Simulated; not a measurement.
**LiHS: density, localisation and related maps**

Input

```
crystal:
  lattice:
    - [6.15687, 0.0, 0.0]
    - [0.0, 2.8092, 2.75739]
    - [0.0, -2.8092, 2.75739]
  atoms:
    - { symbol: Li, position: [0.5, 0.50166, 0.50166] }
    - { symbol: Li, position: [0.0, 0.50166, 0.50166] }
    - { symbol: H, position: [0.25, 0.13309, 0.98349] }
    - { symbol: H, position: [0.75, 0.98349, 0.13309] }
    - { symbol: S, position: [0.75, 0.99876, 0.47534] }
    - { symbol: S, position: [0.25, 0.47534, 0.99876] }
basis:
  ecutwfc: 500
kpoints:
  mp_grid: { grid: [4, 6, 6] }
hamiltonian:
  xc: r2scan
scf:
  occupations: { method: gaussian, width: 0.02 }
output:
  forces: true
  stress: true
  eigenvalues: true
  write_density: true
  write_potential: true
  elf: true
  volumetric_format: npy
relax:
  adjacent_minimum: "off"
  f_tol: 0.01
  max_steps: 40
```

Run with:

```sh
dft run input.yaml --threads 1 --pin off --max-ram 2560MiB --backend cpu --events-out ev --progress --plain --runs-dir out
```

Below, planes, directions and counts refer to the conventional cell (a = 6.16 Å, b = 5.62 Å, c = 5.51 Å, α = 90.00°, β = 90.00°, γ = 90.00°).

The fields are those of the run's last geometry, not of the input's.

Space group Ama2.

Computed with DFT r2SCAN, scalar-relativistic, plane waves, PAW.

In a PAW calculation such maps are meaningful between the atoms, not at the nuclei.

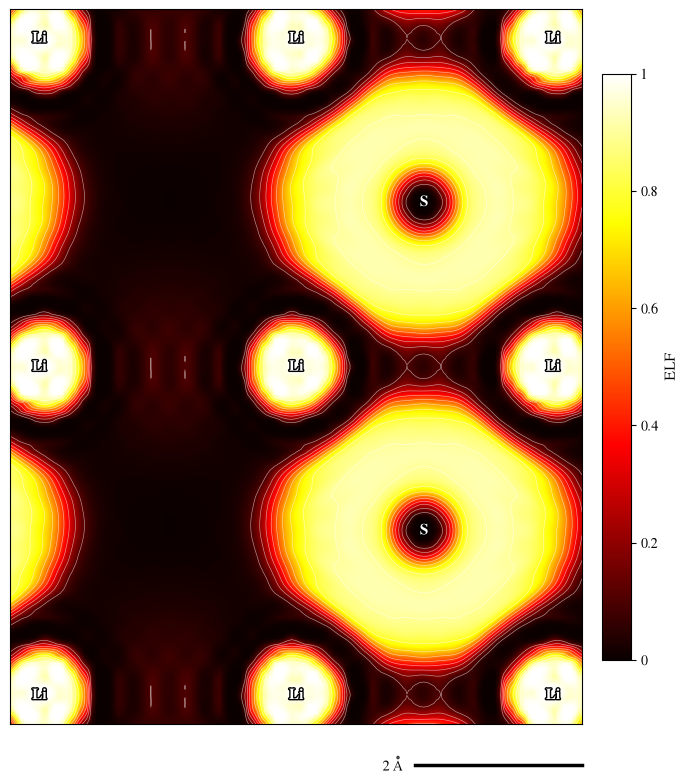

Figure 1. Electron localisation function on the (011) plane of the conventional cell.

What do the fields say about this system?

Atoms in the plane: Li and S. Li–S (2.51 Å): the ELF peaks at about 0.90 in the valence shell of S, 1.0 Å from its nucleus, and falls to about 0 next to Li (a closed-shell, largely ionic contact). The features right at Li lie inside the PAW spheres, where the map follows smoothed inner orbitals and isn't to be read closely.

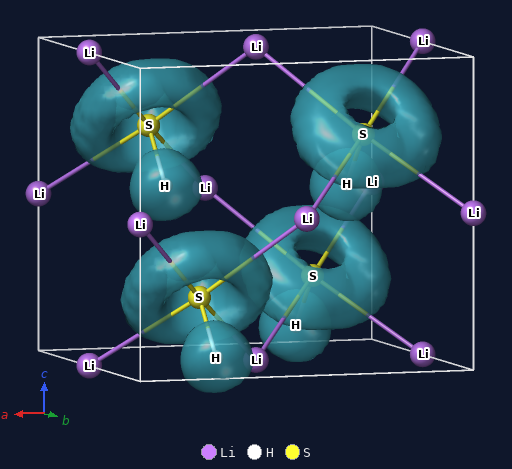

Figure 2. Isosurface of the electron localisation function at 0.85 (cyan), seen at an oblique angle. Core shells and regions of very low density are left out. Sticks mark near contacts.

What do the ELF domains correspond to?

The surface consists of four regions around hydrogen nuclei and four regions wrapped around S (the valence shell of each), counted in one cell of 12 atoms. Regions shared between cells count once. Profiles from the grid: S–H (1.34 Å): the ELF climbs to about 1 towards the hydrogen, as it does in any bond to H (an ordinary covalent bond to hydrogen). Li–S (2.50 Å): the ELF peaks at about 0.90 in the valence shell of S, 1.0 Å from its nucleus, and falls to about 0 next to Li (a largely ionic contact).

Does the calculation give a band gap?

It is gapped, with a Kohn–Sham gap of 4.0 eV on the k-point mesh, an upper bound to the gap of this method.

Time and hardware: the r2SCAN relaxation behind this (6 atoms in its input) took 58 s on one thread of Arm Neoverse V1, with a peak memory of 0.51 GiB. The host was shared with other jobs. The program was a development build.
